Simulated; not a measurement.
## Ru12H: geometry relaxation (part 2 of 2)

Continued. System: Ru12H (slab, 13 atoms in the cell). Method: DFT PBE+D3(BJ), scalar-relativistic, plane waves, PAW, no spin polarisation; cutoff 420 eV, 6×6×1 k-mesh, Gaussian smearing of 0.1 eV. The structure derives from an entry of the Crystallography Open Database. The input holds or restrains some coordinates.

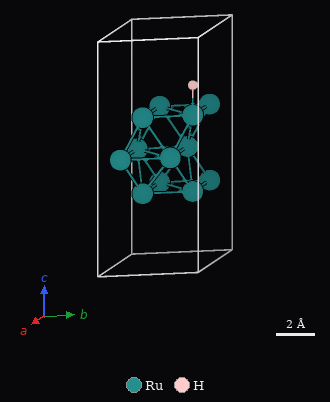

**Figure 1.** The geometry at step 3 of the log (ball-and-stick view of the cell of the calculation, with the vacuum cut short, seen slightly off an axis).

Output, continued:
```
  k-point 0: bands = ["-70.4552", "-70.3482", "-70.3055", "-70.3055", "-69.8259", "-69.8061", "-69.7266", "-69.7266", "-69.7122", "-69.7122", "-69.6953", "-69.6888", "-40.8546", "-40.8546", "-40.8151", "-40.7300", "-40.5892", "-40.5531", "-40.5531", "-40.2018", "-40.2018", "-40.2017", "-40.1288", "-40.1126", "-40.1126", "-39.9991", "-39.9991", "-39.9749", "-39.9574", "-39.9574", "-39.8737", "-39.7154", "-39.7154", "-39.6950", "-39.6878", "-39.6878", "-39.6505", "-39.5808", "-39.5543", "-39.5513", "-39.5513", "-39.5249", "-39.5226", "-39.5226", "-39.3711", "-39.3711", "-39.3575", "-39.3575", "-4.4190", "-3.2959", "-3.2816", "-3.2816", "-3.1444", "-3.0533", "-3.0058", "-3.0058", "-2.7200", "-2.5691", "-2.5490", "-2.5490", "-1.6711", "-1.6451", "-1.6451", "-1.1810", "-1.0269", "-1.0269", "-0.7389", "-0.0411", "-0.0411", "0.0642", "0.0642", "0.1478", "0.2244", "0.2387", "0.2387", "0.4214", "0.4214", "0.5150", "1.0633", "1.0633", "1.1153", "1.5576", "1.5576", "1.9824", "2.2541", "2.2541", "2.3184", "2.3225", "2.3225", "2.8261", "2.9021", "2.9021", "3.1434", "3.4908", "3.4908", "3.6184", "3.6184", "3.9578", "4.1498", "4.1498", "4.2191", "4.2191", "4.2333", "4.2743", "4.2743", "4.2845", "4.9565", "4.9704", "4.9704", "4.9737", "4.9803", "4.9803", "5.5525", "6.0630", "6.0630", "6.0695"]
  k-point 1: bands = ["-70.4480", "-70.3503", "-70.3107", "-70.3055", "-69.8189", "-69.7997", "-69.7316", "-69.7266", "-69.7172", "-69.7122", "-69.6971", "-69.6906", "-40.8266", "-40.8136", "-40.7784", "-40.7130", "-40.5819", "-40.5476", "-40.5424", "-40.2433", "-40.2412", "-40.1889", "-40.0939", "-40.0793", "-40.0768", "-40.0666", "-40.0118", "-39.9636", "-39.9466", "-39.9453", "-39.8394", "-39.7170", "-39.7118", "-39.6948", "-39.6842", "-39.6794", "-39.6492", "-39.5936", "-39.5751", "-39.5725", "-39.5540", "-39.5520", "-39.5404", "-39.5125", "-39.4150", "-39.4065", "-39.3832", "-39.3687", "-4.1704", "-3.1893", "-3.0680", "-3.0564", "-2.9401", "-2.9196", "-2.8757", "-2.8612", "-2.4728", "-2.4569", "-2.4009", "-2.3897", "-1.5349", "-1.4540", "-1.4350", "-1.1535", "-0.9543", "-0.9187", "-0.7201", "-0.2644", "-0.2449", "-0.1658", "0.0821", "0.1521", "0.2566", "0.2982", "0.4420", "0.4490", "0.4943", "0.5331", "0.9680", "1.0903", "1.2586", "1.3211", "1.3228", "1.6939", "2.0720", "2.0749", "2.1107", "2.2048", "2.2916", "2.5164", "2.5548", "2.5753", "2.7598", "3.1113", "3.2184", "3.2358", "3.5767", "3.7079", "3.9655", "3.9718", "3.9772", "4.0034", "4.0546", "4.0958", "4.2020", "4.2120", "4.2345", "4.6217", "4.6759", "4.6956", "4.7798", "4.8053", "5.0974", "5.4512", "6.2753", "6.4054"]
  k-point 2: bands = ["-70.4302", "-70.3587", "-70.3206", "-70.3056", "-69.7999", "-69.7823", "-69.7474", "-69.7331", "-69.7266", "-69.7122", "-69.6998", "-69.6929", "-40.7587", "-40.7303", "-40.6824", "-40.6429", "-40.5787", "-40.5378", "-40.5211", "-40.3353", "-40.3246", "-40.2409", "-40.1551", "-40.0464", "-40.0195", "-40.0053", "-39.9386", "-39.9273", "-39.9161", "-39.8875", "-39.7952", "-39.7281", "-39.7211", "-39.7111", "-39.6784", "-39.6564", "-39.6487", "-39.6303", "-39.6295", "-39.6234", "-39.6156", "-39.6107", "-39.5506", "-39.5082", "-39.5020", "-39.4830", "-39.4159", "-39.3989", "-3.5254", "-2.9591", "-2.6107", "-2.5707", "-2.4860", "-2.4661", "-2.4532", "-2.4447", "-2.2323", "-2.0186", "-2.0055", "-1.9114", "-1.2828", "-1.1482", "-0.8811", "-0.8613", "-0.8301", "-0.7615", "-0.7305", "-0.6722", "-0.6575", "-0.6334", "-0.0526", "0.1669", "0.4503", "0.4694", "0.6823", "0.6961", "0.7013", "0.7114", "0.7178", "0.7833", "0.7969", "1.0073", "1.1401", "1.4209", "1.4326", "1.5058", "1.8169", "1.8450", "1.9862", "1.9914", "2.0319", "2.0452", "2.0745", "2.1788", "2.2558", "2.5032", "3.0918", "3.2615", "3.2680", "3.4188", "3.4689", "3.4840", "3.5356", "3.5602", "3.8163", "3.8516", "4.0639", "4.0808", "4.3327", "4.5424", "4.5523", "4.5923", "4.7943", "6.2093", "6.8613", "6.8658"]
  k-point 6: bands = ["-70.4122", "-70.3545", "-70.3500", "-70.2988", "-69.7685", "-69.7642", "-69.7504", "-69.7504", "-69.7442", "-69.7324", "-69.6967", "-69.6880", "-40.6415", "-40.6282", "-40.5945", "-40.5734", "-40.5700", "-40.5178", "-40.5043", "-40.4878", "-40.4876", "-40.1970", "-40.1912", "-40.1489", "-39.9040", "-39.9037", "-39.8598", "-39.8110", "-39.8085", "-39.8067", "-39.8021", "-39.8015", "-39.7990", "-39.7486", "-39.7446", "-39.7295", "-39.7225", "-39.6990", "-39.6323", "-39.6249", "-39.6210", "-39.6001", "-39.5230", "-39.5068", "-39.5058", "-39.5003", "-39.4968", "-39.4958", "-2.4063", "-2.3746", "-2.3488", "-2.3411", "-2.0681", "-1.8494", "-1.8383", "-1.8319", "-1.8164", "-1.8011", "-1.6822", "-1.4078", "-1.3178", "-1.2990", "-1.2986", "-1.1824", "-1.1294", "-0.6163", "-0.3240", "-0.3146", "-0.2707", "-0.2607", "-0.2542", "0.0207", "0.0661", "0.1112", "0.1264", "0.1734", "0.2146", "0.3949", "0.6435", "0.7358", "0.7664", "0.8005", "0.8016", "0.8240", "0.8319", "0.9027", "1.3814", "1.4128", "1.4137", "1.7623", "1.7629", "1.7686", "1.9343", "2.2024", "2.2122", "2.6305", "3.1038", "3.1047", "3.3672", "3.4052", "3.4053", "3.4288", "3.4731", "3.5593", "3.6137", "3.6203", "3.6228", "3.9434", "3.9581", "3.9682", "4.1974", "4.5884", "4.8088", "4.8099", "5.5894", "6.5971"]
--- Relaxed structure (4 steps of the walk, 4 accepted, 0 SCFs on fresh bases) ---
  F+E_penalty+E_count = -70557.46199612 eV   max|allowed force component| = 1.101e-2 eV/Å
  atoms:
    - { symbol: Ru, position: [0.16666666666666669, 0.3333333333333332, 0.3653428390999999] }
    - { symbol: Ru, position: [0.16666666666666674, 0.8333333333333333, 0.3653428390999999] }
    - { symbol: Ru, position: [0.6666666666666665, 0.3333333333333332, 0.3653428390999999] }
    - { symbol: Ru, position: [0.6666666666666665, 0.8333333333333333, 0.3653428390999999] }
    - { symbol: Ru, position: [0.33333333333333337, 0.1666666666666666, 0.45397236746195097] }
    - { symbol: Ru, position: [0.3321537122270098, 0.6660768561135049, 0.45450184190363874] }
    - { symbol: Ru, position: [0.833923143886495, 0.16784628777299032, 0.45450184190363874] }
    - { symbol: Ru, position: [0.8339231438864952, 0.6660768561135048, 0.45450184190363874] }
    - { symbol: Ru, position: [0.1658466882768026, 0.3341533117231973, 0.5432062433411964] }
    - { symbol: Ru, position: [0.16584668827680266, 0.8316933765536051, 0.5432062433411964] }
    - { symbol: Ru, position: [0.6683066234463948, 0.3341533117231973, 0.5432062433411964] }
    - { symbol: Ru, position: [0.6666666666666665, 0.8333333333333333, 0.5437205477019857] }
    - { symbol: H, position: [0.6666666666666665, 0.8333333333333333, 0.6142903895572647] }
```

Trajectory as extended XYZ (Å, eV, eV/Å), 4 frames, from step=1 to step=4:
```
13
Lattice="5.3952 0.0000 0.0000 -2.6976 4.6724 0.0000 0.0000 0.0000 23.2658" Properties=species:S:1:pos:R:3:forces:R:3 step=1 energy=-70557.36063
Ru    0.0000    1.5575    8.5000   -0.0623   0.0360  -0.0555
Ru   -1.3488    3.8936    8.5000    0.0000  -0.0719  -0.0555
Ru    2.6976    1.5575    8.5000    0.0623   0.0360  -0.0555
Ru    1.3488    3.8936    8.5000    0.0000   0.0000   0.0898
Ru    1.3488    0.7787   10.5708    0.0000   0.0000  -0.1139
Ru    0.0000    3.1149   10.5708   -0.1201  -0.0693   0.1286
Ru    4.0464    0.7787   10.5708    0.0000   0.1387   0.1286
Ru    2.6976    3.1149   10.5708    0.1201  -0.0693   0.1286
Ru    0.0000    1.5575   12.6416   -0.1058   0.0611  -0.0839
Ru   -1.3488    3.8936   12.6416    0.0000  -0.1222  -0.0839
Ru    2.6976    1.5575   12.6416    0.1058   0.0611  -0.0839
Ru    1.3488    3.8936   12.6416    0.0000   0.0000   1.3076
H     1.3488    3.8936   14.4216    0.0000   0.0000  -1.2508
13
Lattice="5.3952 0.0000 0.0000 -2.6976 4.6724 0.0000 0.0000 0.0000 23.2658" Properties=species:S:1:pos:R:3:forces:R:3 step=2 energy=-70557.43758
Ru    0.0000    1.5575    8.5000   -0.0707   0.0408  -0.0360
Ru   -1.3488    3.8936    8.5000    0.0000  -0.0817  -0.0360
Ru    2.6976    1.5575    8.5000    0.0707   0.0408  -0.0360
Ru    1.3488    3.8936    8.5000    0.0000   0.0000   0.2028
Ru    1.3488    0.7787   10.5632    0.0000   0.0000  -0.0722
Ru   -0.0048    3.1121   10.5775    0.0046   0.0026  -0.1085
Ru    4.0464    0.7843   10.5775    0.0000  -0.0053  -0.1085
Ru    2.7024    3.1121   10.5775   -0.0046   0.0026  -0.1085
Ru   -0.0050    1.5603   12.6349   -0.0177   0.0102   0.0818
Ru   -1.3488    3.8879   12.6349    0.0000  -0.0204   0.0818
Ru    2.7026    1.5603   12.6349    0.0177   0.0102   0.0818
Ru    1.3488    3.8936   12.6515    0.0000   0.0000  -0.7854
H     1.3488    3.8936   14.2351    0.0000   0.0000   0.8368
13
Lattice="5.3952 0.0000 0.0000 -2.6976 4.6724 0.0000 0.0000 0.0000 23.2658" Properties=species:S:1:pos:R:3:forces:R:3 step=3 energy=-70557.46181
Ru    0.0000    1.5575    8.5000   -0.0673   0.0389  -0.0557
Ru   -1.3488    3.8936    8.5000    0.0000  -0.0778  -0.0557
Ru    2.6976    1.5575    8.5000    0.0673   0.0389  -0.0557
Ru    1.3488    3.8936    8.5000    0.0000   0.0000   0.1765
Ru    1.3488    0.7787   10.5625    0.0000   0.0000  -0.0034
Ru   -0.0048    3.1121   10.5744    0.0025   0.0014   0.0176
Ru    4.0464    0.7843   10.5744    0.0000  -0.0028   0.0176
Ru    2.7024    3.1121   10.5744   -0.0025   0.0014   0.0176
Ru   -0.0059    1.5608   12.6395   -0.0169   0.0097  -0.0104
Ru   -1.3488    3.8869   12.6395    0.0000  -0.0195  -0.0104
Ru    2.7035    1.5608   12.6395    0.0169   0.0097  -0.0104
Ru    1.3488    3.8936   12.6528    0.0000   0.0000  -0.0709
H     1.3488    3.8936   14.2908    0.0000   0.0000   0.0456
13
Lattice="5.3952 0.0000 0.0000 -2.6976 4.6724 0.0000 0.0000 0.0000 23.2658" Properties=species:S:1:pos:R:3:forces:R:3 step=4 energy=-70557.46200
Ru    0.0000    1.5575    8.5000   -0.0658   0.0380  -0.0614
Ru   -1.3488    3.8936    8.5000    0.0000  -0.0760  -0.0614
Ru    2.6976    1.5575    8.5000    0.0658   0.0380  -0.0614
Ru    1.3488    3.8936    8.5000    0.0000   0.0000   0.1701
Ru    1.3488    0.7787   10.5620    0.0000   0.0000  -0.0089
Ru   -0.0048    3.1122   10.5744   -0.0002  -0.0001   0.0032
Ru    4.0464    0.7842   10.5744    0.0000   0.0003   0.0032
Ru    2.7024    3.1122   10.5744    0.0002  -0.0001   0.0032
Ru   -0.0066    1.5613   12.6381   -0.0095   0.0055   0.0046
Ru   -1.3488    3.8860   12.6381    0.0000  -0.0110   0.0046
Ru    2.7042    1.5613   12.6381    0.0095   0.0055   0.0046
Ru    1.3488    3.8936   12.6501    0.0000   0.0000   0.0004
H     1.3488    3.8936   14.2920    0.0000   0.0000  -0.0009
```

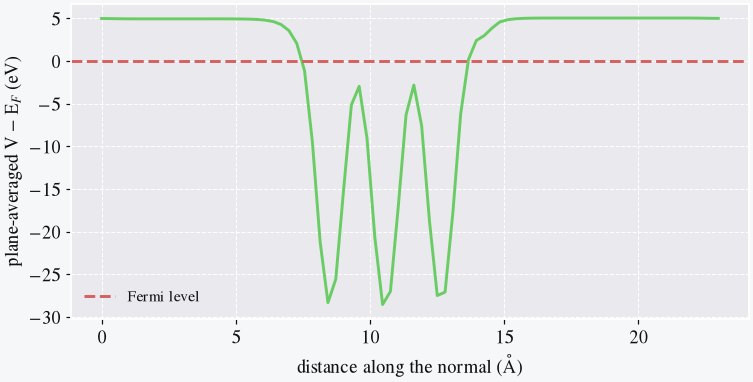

**Figure 2.** Plane average of the electrostatic potential energy of an electron across the cell, from the Fermi level. The vacuum level lies 5.06 eV above the Fermi level on the upper side and 4.96 eV on the lower.

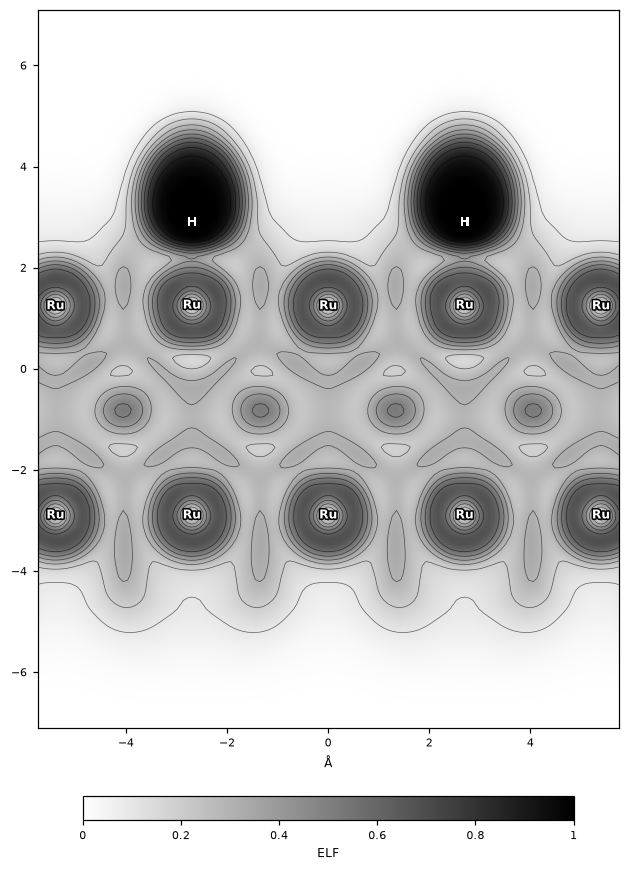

**Figure 3.** Electron localisation function on the (010) plane of the calculation cell, a cut from vacuum to vacuum. The plane passes through Ru and H nuclei. Ru–H (1.64 Å): the ELF climbs to about 1 towards the hydrogen, as it does in any bond to H. Ru–Ru (2.70 Å): the ELF is about 0.30 at the midpoint; no localised pair between them. The strong features right at Ru lie inside the PAW spheres (semicore, d or f shells) and say nothing about bonding. The fields are those of the smooth PAW valence density.

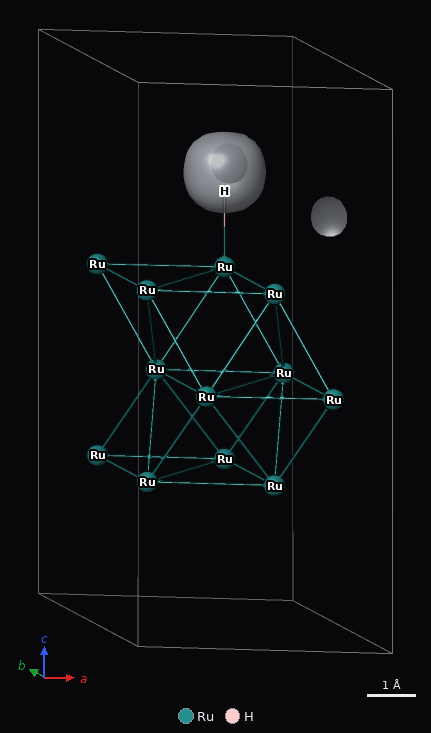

**Figure 4.** Isosurface of the electron localisation function at 0.8 (grey), seen slightly off an axis. Core shells and regions of very low density are left out. Sticks mark near contacts. Counts are for one cell; the picture repeats the cell along the surface.  Values along some short contacts: Ru–H (1.64 Å): the ELF climbs to about 1 towards the hydrogen. Ru–Ru (2.58 Å): the ELF is about 0.35 at the midpoint (no shared electron pair).

This output came from the following input.

The input:
```yaml
crystal:
  lattice:
    - [5.3951895545, 0.0, 0.0]
    - [-2.6975947773, 4.6723712124, 0.0]
    - [0.0, 0.0, 23.2658179923]
  atoms:
    - { symbol: Ru, position: [0.1666666667, 0.3333333333, 0.3653428391] }
    - { symbol: Ru, position: [0.1666666667, 0.8333333333, 0.3653428391] }
    - { symbol: Ru, position: [0.6666666667, 0.3333333333, 0.3653428391] }
    - { symbol: Ru, position: [0.6666666667, 0.8333333333, 0.3653428391] }
    - { symbol: Ru, position: [0.3333333333, 0.1666666667, 0.4543493944] }
    - { symbol: Ru, position: [0.3333333333, 0.6666666667, 0.4543493944] }
    - { symbol: Ru, position: [0.8333333333, 0.1666666667, 0.4543493944] }
    - { symbol: Ru, position: [0.8333333333, 0.6666666667, 0.4543493944] }
    - { symbol: Ru, position: [0.1666666667, 0.3333333333, 0.5433560987] }
    - { symbol: Ru, position: [0.1666666667, 0.8333333333, 0.5433560987] }
    - { symbol: Ru, position: [0.6666666667, 0.3333333333, 0.5433560987] }
    - { symbol: Ru, position: [0.6666666667, 0.8333333333, 0.5433560987] }
    - { symbol: H, position: [0.6666666667, 0.8333333333, 0.6198631874] }
basis:
  ecutwfc: 420
kpoints:
  mp_grid: { grid: [6, 6, 1] }
hamiltonian:
  xc: pbe
  dispersion: d3bj
scf:
  occupations: { method: gaussian, width: 0.1 }
output:
  forces: true
  eigenvalues: true
  write_density: true
  write_potential: true
  elf: true
  volumetric_format: npy
relax:
  adjacent_minimum: "off"
  f_tol: 0.03
  max_steps: 70
  constraints: [{ sites: [0, 1, 2, 3] }]
efield:
  axis: 3
  dipole_correction: true
```

Run as:
```bash
dft run input.yaml --threads 2 --pin off --max-ram 5120MiB --backend cpu --events-out ev --progress --plain --runs-dir out
```

Results in brief:

- outcome: converged under the restraints of the input
- electrons treated: 193
- free energy: −70557.4620 eV
- work function, top face: 5.06 eV
- work function, bottom face: 4.96 eV
- Fermi energy: 3.035 eV
- gap on the k-point mesh: none (metallic)
- final volume: 586.49 Å³
- work function (upper face): 5.06 eV
- largest force (length of the vector) at the end, held atoms and coordinates included: 0.170 eV/Å
- hardware: 2 threads of Intel Xeon @ 2.50GHz (Skylake/Cascade Lake), 189 GiB of memory available, shared host
- wall time: 3.1 min (CPU time 5.8 min)
- peak memory: 1.2 GiB

Notes:

The program warns: the exchange-correlation potential is rough where the density is thin.
